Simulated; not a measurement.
System: SiRu.

Space group Pm-3m; the calculation finds a residual pressure of about 5 GPa at this fixed cell. The cell comes from a database of computed structures, not from a measurement.

```
Si Ru
1.0
     2.91612    0.00000    0.00000
     0.00000    2.91612    0.00000
     0.00000    0.00000    2.91612
Si Ru
1 1
Direct
  0.50000 0.50000 0.50000
  0.00000 0.00000 0.00000
```

Theory: DFT PBE, scalar-relativistic, plane waves, PAW.

Which states lie at the band edges, or at the Fermi level if it is a metal?

Answer. The calculation finds no gap at the Fermi level.
The states at the Fermi level: Ru 4d (50 %), Si 3s (20 %) and Si 3p (20 %) by Löwdin projection on a minimal orbital set; in space Ru about 65 % and Si about 35 %.

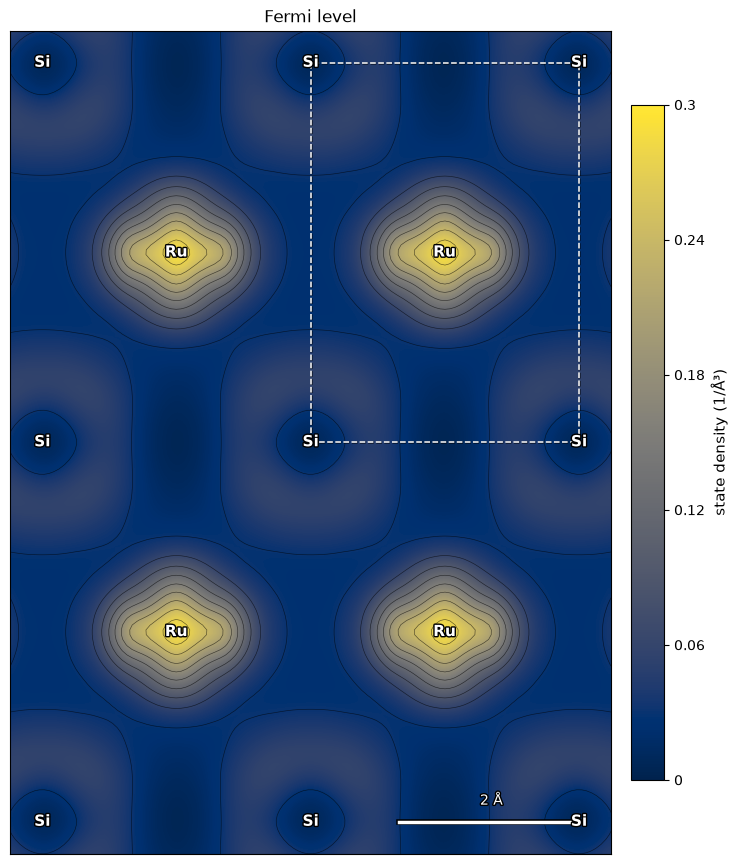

Computed densities of these states (window −0.25 to +0.25 eV about the Fermi level) on the (101) plane of the conventional cell.

In a PAW calculation such maps are meaningful between the atoms, not at the nuclei.

Timing: of two timed runs behind this (inputs of 2 atoms), the shorter took 3.4 s of wall time and the longer 21 s, on one thread of Arm Neoverse N1. The hosts were shared, and the program was a development build.
